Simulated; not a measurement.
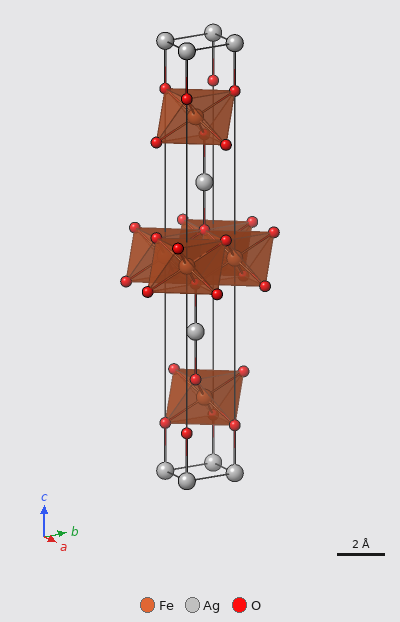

**Figure 1.** The input geometry (polyhedral view of the cell 3 times as large as that of the calculation, set on its symmetry axes, seen slightly off an axis; polyhedra are completed across the faces of the cell). An atom can appear more than once, as a periodic image.

FeAgO2: single-point calculation

The run: single-point calculation of FeAgO2 (4 atoms in the cell). Method and program: DFT, PBE, PAW with the program's default frozen-core files, scalar-relativistic, spin-polarised.

The structure derives from an entry of the Crystallography Open Database. It belongs to a series of runs on one base structure; here: collinear moments, PAW files.

Input
```yaml
crystal:
  lattice:
    - [1.51955, 0.8773126015, 6.1966666667]
    - [-1.51955, 0.8773126015, 6.1966666667]
    - [0.0, -1.7546252031, 6.1966666667]
  atoms:
    - { symbol: Fe, position: [0.5, 0.5, 0.5], spin: 3.0 }
    - { symbol: Ag, position: [0.0, 0.0, 0.0] }
    - { symbol: O, position: [0.1112, 0.1112, 0.1112] }
    - { symbol: O, position: [0.8888, 0.8888, 0.8888] }
magnetization:
  spin_polarized: true
kpoints:
  mp_grid: { grid: [10, 10, 10] }
scf:
  occupations: { method: fermi_dirac, width: 0.05 }
  lower_state_search: "off"
hamiltonian:
  xc: pbe
  pseudopotentials: { kind: paw }
output:
  forces: true
  stress: true
  eigenvalues: true
```

Hardware: 2 threads of Intel Xeon @ 2.50GHz (Skylake/Cascade Lake), 32 GiB of memory available, shared host.

Launch command:
```bash
dft run input.yaml --threads 2 --pin off --max-ram 4096MiB --backend cpu --events-out ev --progress --plain --runs-dir out
```

Output
```
basis.fft_grid_basis auto: the FFT boxes are laid along the combinations [[1, 0, -1], [0, 1, -1], [0, 0, 1]] of the cell's own vectors, 3.039, 3.039 and 6.440 Å long. The dense box has 24×24×45 points. Along the cell's own vectors, as sized, it would have 45×45×45, 3.52 times as many. Of the 12 symmetry operations that the crystal satisfies within crystal.symmetry.tolerance (time reversal apart; of a slab, those that keep its plane) the dense box along the cell's own vectors carries 12, and the one as laid loses 8 of those. basis.fft_grid_basis: typed keeps the cell's own vectors: state it where this run's energies or levels are differenced outside the engine with another run's, or held beside a run that keeps those vectors.
Engine: dft, x86_64-unknown-linux-gnu
Pseudopotentials: kind: paw
Pseudopotential: Fe, paw, valence charge 16, recommended cutoff 420 eV (normal), Fe.paw
Pseudopotential: Ag, paw, valence charge 19, recommended cutoff 420 eV (normal), Ag.paw
Pseudopotential: O, paw, valence charge 6, recommended cutoff 420 eV (normal), O.paw
Functional definition: PBE
  parameter kappa = 0.804
  parameter beta = 0.06672455060314922
  exchange = pbe_x(kappa = kappa, mu = beta*pi^2/3)
  correlation = pbe_c(beta = beta)
Crystal: 4 atoms, lattice volume = 49.565 Å³
Basis set: ecut = 420 eV, 951 PW (Γ), FFT grids on a1−a3, a2−a3, a3, exchange–correlation on 48×48×90 points (8 copies of the dense FFT grid, shifted against one another)
Bands: 30, of which v1, the nominal top of the filled ones, is band 24 counted from 1 (23 counted from 0)
Symmetry: 12 space group operations
Space group: R-3m (ITA 166), of the structure as read, at distance tolerance 3.7e-5 Å
Magnetic group: BNS 166.97 (UNI 1327), of the structure as read, at distance tolerance 3.7e-5 Å
k-points: 116 of 1000
Non-local potential: Fe, projectors of the file, l = 0: 3, l = 1: 2, l = 2: 3, l = 3: 1
Non-local potential: Ag, projectors of the file, l = 0: 3, l = 1: 2, l = 2: 2, l = 3: 1
Non-local potential: O, projectors of the file, l = 0: 2, l = 1: 2, l = 2: 1
PAW form: soft (Blöchl's): semilocal exchange-correlation on the pseudo side does not see the compensation charge
PAW one-centre angular grid: Fe, 590 points (default); XC on 64 Gauss nodes
PAW one-centre angular grid: Ag, 590 points (default); XC on 64 Gauss nodes
PAW one-centre angular grid: O, 110 points (default); XC on 64 Gauss nodes
Initial density: superposition of atomic densities (chi_scale 0.1, normalization cell, long waves kept (reshape's long-wave potential 0.59 eV rms))
Starting moments: Σ|m| = 3 μB on 1 of 4 sites
Initial wavefunctions: pseudopotential atomic-orbital guess
Functional: x = pbe(κ = 0.804, μ = 0.2195149727645171), c = pbe(β = 0.06672455060314922)
SCF iter   1: F=—  HF=-13205.468707 eV  |F-HF|=—  |Δ(HF+E_count)|=         —  Δρ=1.39e-1 (↑6.85e-2 ↓1.39e-1)  dr2=1.71e1  dr2_m=1.27e0  M=1.639 μB ∫|m|=1.892 μB  β_m=0.30  ethr=3.10e-3  ⟨swp⟩=5.6  Hψ=24281  notcnv=0
preconditioner: auto → Kerker (q_TF=auto, 2.704 Å⁻¹)  [metal: Δε(μ)=0.001 eV  Ē_g=10.633 eV  σ=0.050 eV  W_gap=0.01  n_scr=16 (ndim 8)  ℏωp=29.4 eV  f_vac=0.000  D(μ)=5.11/eV (n_scr^D=68)]
spin=Collinear: Kerker preconditioning applied to the charge; magnetization (m = ρ↑ − ρ↓) channel mixes plain (no charge-response kernel on spin).
SCF iter   2: F=—  HF=-13204.562083 eV  |F-HF|=—  |Δ(HF+E_count)|=   9.07e-1  Δρ=1.01e-1 (↑3.35e-2 ↓1.01e-1)  dr2=8.25e0  dr2_m=9.88e-1  M=3.713 μB ∫|m|=3.723 μB  β_m=0.30  ethr=3.10e-3  ⟨swp⟩=3.1  Hψ=16348  notcnv=0  defer=168
SCF iter   3: F=—  HF=-13204.018676 eV  |F-HF|=—  |Δ(HF+E_count)|=   5.43e-1  Δρ=4.49e-2 (↑2.23e-2 ↓4.49e-2)  dr2=1.45e0  dr2_m=3.72e-1  M=3.634 μB ∫|m|=3.634 μB  β_m=0.30  ethr=3.10e-3  ⟨swp⟩=2.1  Hψ=10978  notcnv=0  defer=122
SCF iter   4: F=—  HF=-13204.013454 eV  |F-HF|=—  |Δ(HF+E_count)|=   5.22e-3  Δρ=1.99e-2 (↑1.99e-2 ↓1.34e-2)  dr2=3.88e-1  dr2_m=6.51e-2  M=3.421 μB ∫|m|=3.423 μB  β_m=0.30  ethr=3.09e-3  ⟨swp⟩=2.1  Hψ=10604  notcnv=0  defer=150
SCF iter   5: F=—  HF=-13203.954391 eV  |F-HF|=—  |Δ(HF+E_count)|=   5.91e-2  Δρ=2.57e-2 (↑2.33e-2 ↓2.57e-2)  dr2=1.59e-1  dr2_m=2.41e-1  M=3.764 μB ∫|m|=3.765 μB  β_m=0.30  ethr=8.26e-4  ⟨swp⟩=2.4  Hψ=10363  notcnv=0  defer=155
SCF iter   6: F=—  HF=-13203.956303 eV  |F-HF|=—  |Δ(HF+E_count)|=   1.91e-3  Δρ=2.30e-2 (↑1.66e-2 ↓2.30e-2)  dr2=1.08e-1  dr2_m=1.69e-1  M=3.842 μB ∫|m|=3.843 μB  β_m=0.30  ethr=3.38e-4  ⟨swp⟩=2.7  Hψ=13351  notcnv=0  defer=163
Mixer restart at iter 6: flushing history
spin-set hold released at iteration 6 (the charge has settled, or the pull on large starting moments outlasts its swing): the magnetisation degrees of freedom join the quasi-Newton model from the next iteration; the mixer history was flushed
SCF iter   7: F=—  HF=-13203.962029 eV  |F-HF|=—  |Δ(HF+E_count)|=   5.73e-3  Δρ=1.52e-2 (↑1.52e-2 ↓1.34e-2)  dr2=2.94e-2  dr2_m=8.89e-2  M=3.849 μB ∫|m|=3.850 μB  β_m=0.58  ethr=2.30e-4  ⟨swp⟩=2.0  Hψ=8537  notcnv=0  defer=163
SCF iter   8: F=—  HF=-13204.020591 eV  |F-HF|=—  |Δ(HF+E_count)|=   5.86e-2  Δρ=3.42e-2 (↑1.86e-2 ↓3.42e-2)  dr2=3.70e-1  dr2_m=2.63e-1  M=4.344 μB ∫|m|=4.345 μB  β_m=0.08  ethr=6.26e-5  ⟨swp⟩=2.4  Hψ=14199  notcnv=0  defer=161  recentre
SCF iter   9: F=—  HF=-13203.974089 eV  |F-HF|=—  |Δ(HF+E_count)|=   4.65e-2  Δρ=1.37e-2 (↑1.37e-2 ↓1.05e-2)  dr2=2.61e-2  dr2_m=6.20e-2  M=3.932 μB ∫|m|=3.934 μB  β_m=0.21  ethr=6.26e-5  ⟨swp⟩=2.4  Hψ=14244  notcnv=0  defer=161
SCF iter  10: F=—  HF=-13204.005952 eV  |F-HF|=—  |Δ(HF+E_count)|=   3.19e-2  Δρ=9.09e-3 (↑9.09e-3 ↓8.42e-3)  dr2=1.28e-2  dr2_m=3.27e-2  M=4.368 μB ∫|m|=4.370 μB  β_m=0.50  ethr=5.56e-5  ⟨swp⟩=2.0  Hψ=11578  notcnv=0  defer=161
SCF iter  11: F=—  HF=-13204.004206 eV  |F-HF|=—  |Δ(HF+E_count)|=   1.75e-3  Δρ=1.30e-2 (↑1.14e-2 ↓1.30e-2)  dr2=7.55e-3  dr2_m=6.30e-2  M=4.831 μB ∫|m|=4.835 μB  β_m=0.75  ethr=2.72e-5  ⟨swp⟩=2.7  Hψ=13965  notcnv=0  defer=161
SCF iter  12: F=—  HF=-13204.017433 eV  |F-HF|=—  |Δ(HF+E_count)|=   1.32e-2  Δρ=3.48e-3 (↑3.48e-3 ↓3.00e-3)  dr2=1.62e-3  dr2_m=4.30e-3  M=4.750 μB ∫|m|=4.754 μB  β_m=0.88  ethr=1.61e-5  ⟨swp⟩=2.0  Hψ=13063  notcnv=0  defer=160
SCF iter  13: F=—  HF=-13204.018511 eV  |F-HF|=—  |Δ(HF+E_count)|=   1.08e-3  Δρ=2.69e-3 (↑2.28e-3 ↓2.69e-3)  dr2=4.52e-4  dr2_m=2.61e-3  M=4.729 μB ∫|m|=4.732 μB  β_m=0.90  ethr=3.44e-6  ⟨swp⟩=1.4  Hψ=7665  notcnv=0  defer=159
SCF iter  14: F=—  HF=-13204.019039 eV  |F-HF|=—  |Δ(HF+E_count)|=   5.28e-4  Δρ=8.24e-4 (↑8.24e-4 ↓8.03e-4)  dr2=5.85e-5  dr2_m=2.78e-4  M=4.709 μB ∫|m|=4.712 μB  β_m=0.95  ethr=9.62e-7  ⟨swp⟩=2.0  Hψ=10997  notcnv=0  defer=159
SCF iter  15: F=—  HF=-13204.019080 eV  |F-HF|=—  |Δ(HF+E_count)|=   4.09e-5  Δρ=4.47e-4 (↑4.47e-4 ↓4.30e-4)  dr2=7.65e-6  dr2_m=8.19e-5  M=4.704 μB ∫|m|=4.707 μB  β_m=0.92  ethr=1.25e-7  ⟨swp⟩=2.0  Hψ=9925  notcnv=0  defer=159
SCF iter  16: F=—  HF=-13204.019479 eV  |F-HF|=—  |Δ(HF+E_count)|=   3.99e-4  Δρ=1.16e-4 (↑1.16e-4 ↓1.05e-4)  dr2=4.07e-6  dr2_m=4.74e-6  M=4.696 μB ∫|m|=4.699 μB  β_m=0.86  ethr=1.63e-8  ⟨swp⟩=2.0  Hψ=11981  notcnv=0  defer=159
SCF iter  17: F=—  HF=-13204.019479 eV  |F-HF|=—  |Δ(HF+E_count)|=   6.19e-7  Δρ=6.88e-5 (↑4.35e-5 ↓6.88e-5)  dr2=8.80e-7  dr2_m=1.27e-6  M=4.694 μB ∫|m|=4.698 μB  β_m=0.93  ethr=8.65e-9  ⟨swp⟩=2.3  Hψ=10538  notcnv=0  defer=159
SCF iter  18: F=-13204.019480 eV  HF=-13204.019480 eV  |F-HF|=1.06e-8  |Δ(HF+E_count)|=   1.99e-7  Δρ=9.54e-6 (↑5.86e-6 ↓9.54e-6)  dr2=4.04e-8  dr2_m=2.10e-8  M=4.693 μB ∫|m|=4.697 μB  ethr=2.13e-10  ⟨swp⟩=5.5  Hψ=26140  notcnv=0
SCF 1 converged in 18 iterations: F = -13204.019480 eV  dr2 = 4.04e-8
  greatest PAW one-centre occupation: 1.003 electrons in one spin orbital (limit 2), on the Fe atom at site 0 (counted from 0), in its partial waves of l = 1
```

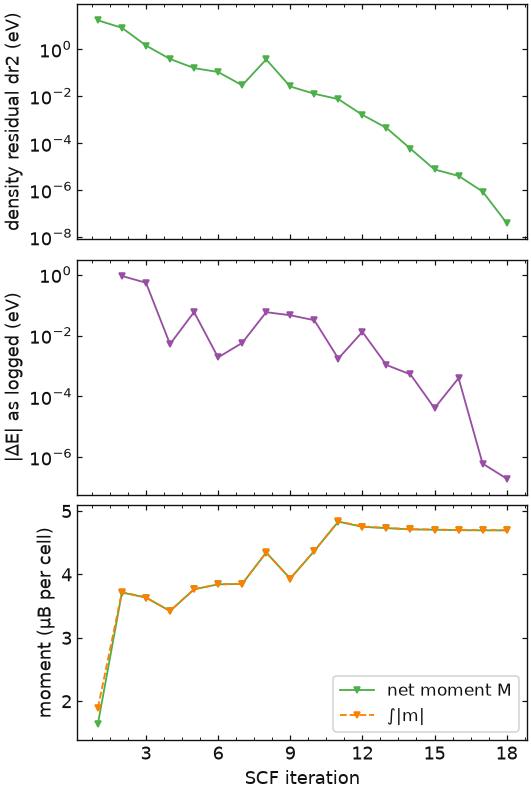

**Figure 2.** Convergence of the self-consistent field: density residual dr2, size of the energy change and magnetic moment against the SCF iteration. The residual comes down, with one marked jump up, by a factor of about 15, at step 8. The net moment goes from 1.6 to 4.7 μB per cell.

```
SCF converged after 18 iterations
Magnetization: 4.6935 μB (25.8467 up, 21.1533 down)
Absolute magnetization: 4.6971 μB (∫|ρ↑−ρ↓|, with the PAW one-centre terms)
Spin contamination: 0.0222 ħ² per cell (⟨S²⟩ above its minimum at these occupations)
Per-site moments (μB) at R_I (Å): [(3.6582102769346045, 0.8395088540286848), (0.04840522577779868, 0.8527233000045858), (0.28701368204864597, 0.8395088540286848), (0.2870136820486462, 0.8395088540286855)]
Free energy (F): -13204.019480 eV
Harris-Foulkes:  -13204.019480 eV  (|F-HF|=1.06e-8)
Internal energy: -13203.994693 eV  (E = F + TS)
E sigma→0 (E₀):  -13204.007086 eV
Entropy (-TS):   -0.024786 eV (-6.197 meV/atom)
Fermi energy:    11.998328 eV
--- Per-component energies (eV) ---
  E_band       = -633.262452
  E_kinetic    = 1212.176192
  E_local      = -5792.392199  (includes V_loc(G=0)·N_el)
  E_nonlocal   = 404.012394
  E_hartree    = 2446.525777
  E_xc         = -445.640598
  E_vxc        = -568.734486  (∫ρ·V_xc dr)
  E_paw        = -5585.429045  (= ΣΔE_a)
  E_vpaw       = -781.369391  (= ΣTr[D̂ρ^β])
  E_aug_tail   = 0.005656  (compensation charges beyond the density's cutoff)
  E_ewald      = -5443.252870
  E_smearing   = -0.024786  (= −TS)
  E_closure    = -0.000000  (closes the sum)
  Σ components = -13204.019480   (vs F -13204.019480, Δ=0.00e0)
--- Forces (eV/Å), atoms counted from 1 ---
  atom   1  Fe    -0.00000000    -0.00000000    -0.00000000
  atom   2  Ag    -0.00000000     0.00000000     0.00000000
  atom   3  O     -0.00000000     0.00000000    -0.02497780
  atom   4  O     -0.00000000    -0.00000000     0.02497780
  max |Σ_I F_I| component: 5.78e-18 eV/Å
--- Stress (GPa, compression-positive) ---
        2.723041       0.000000       0.000000
        0.000000       2.723041      -0.000000
        0.000000      -0.000000       5.988575
  P = ⅓ Tr σ = 3.8116 GPa (38.116 kbar)
--- Band table (eV; the first three rows and the last of 232) ---
  k-point 0 ↑: bands = ["-79.5191", "-78.7628", "-44.7566", "-44.7383", "-44.7383", "-43.0728", "-42.9431", "-42.9431", "-7.7445", "-6.3585", "4.0659", "5.6731", "5.6731", "6.6625", "7.8866", "7.8866", "8.0171", "8.0171", "8.4725", "8.6401", "8.6412", "8.6412", "9.4531", "9.4531", "12.2039", "12.2039", "13.0964", "17.4475", "18.9372", "22.8846"]
  k-point 1 ↑: bands = ["-79.5186", "-78.7625", "-44.7560", "-44.7423", "-44.7393", "-43.0721", "-42.9495", "-42.9448", "-7.6598", "-6.3568", "4.1755", "5.5624", "5.7367", "6.8026", "7.7151", "7.8107", "7.9443", "8.0931", "8.5223", "8.5532", "8.5581", "8.7475", "9.2659", "9.5850", "11.9316", "12.1283", "13.3325", "17.8322", "19.1795", "23.2038"]
  k-point 2 ↑: bands = ["-79.5173", "-78.7616", "-44.7546", "-44.7527", "-44.7418", "-43.0702", "-42.9663", "-42.9491", "-7.4275", "-6.3561", "4.4696", "5.3597", "5.9007", "6.8620", "7.3080", "7.5896", "7.8494", "8.2394", "8.3748", "8.4248", "8.7493", "8.8936", "9.2197", "9.7562", "11.3733", "11.9627", "13.7646", "18.7294", "19.8322", "23.9986"]
  k-point 115 ↓: bands = ["-79.4761", "-74.1694", "-43.0121", "-42.9081", "-42.9081", "-40.2725", "-40.2516", "-40.2516", "-7.1227", "-6.0425", "6.0184", "6.5414", "7.0910", "7.5563", "7.5563", "8.0121", "8.0121", "8.2432", "8.2432", "10.5937", "10.5937", "11.9691", "11.9691", "12.7190", "14.5652", "14.5652", "14.9105", "16.3893", "20.2884", "22.9627"]
```

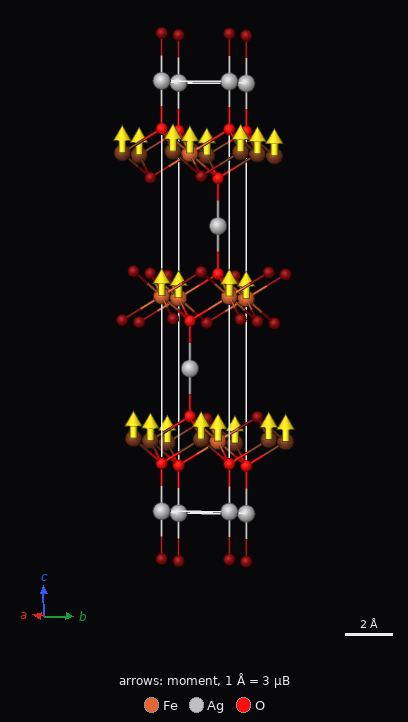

**Figure 3.** Magnetic moments of the sites as yellow arrows (ball-and-stick view of the cell 3 times as large as that of the calculation, set on its symmetry axes, seen at an oblique angle; neighbours outside the cell are drawn fainter); small moments hardly show. The run is collinear, so the axis drawn is arbitrary. Site moments: Fe1 (3.66 μB); O3, O4 (0.29 μB). They are counted near the atoms and needn't add up to the moment of the cell. Atoms are counted from 1 in the order of the input.

Summary

- outcome: converged
- space group (tolerance 0.01 Å): R-3m (166)
- electrons treated: 47
- free energy: −13204.0195 eV
- Fermi energy: 11.998 eV
- net moment of the cell: 4.69 μB
- integrated absolute moment: 4.70 μB
- pressure: 3.81 GPa
- largest force (length of the vector): 0.025 eV/Å
- wall time: 14 s (CPU time 27 s)
- peak memory: 0.57 GiB
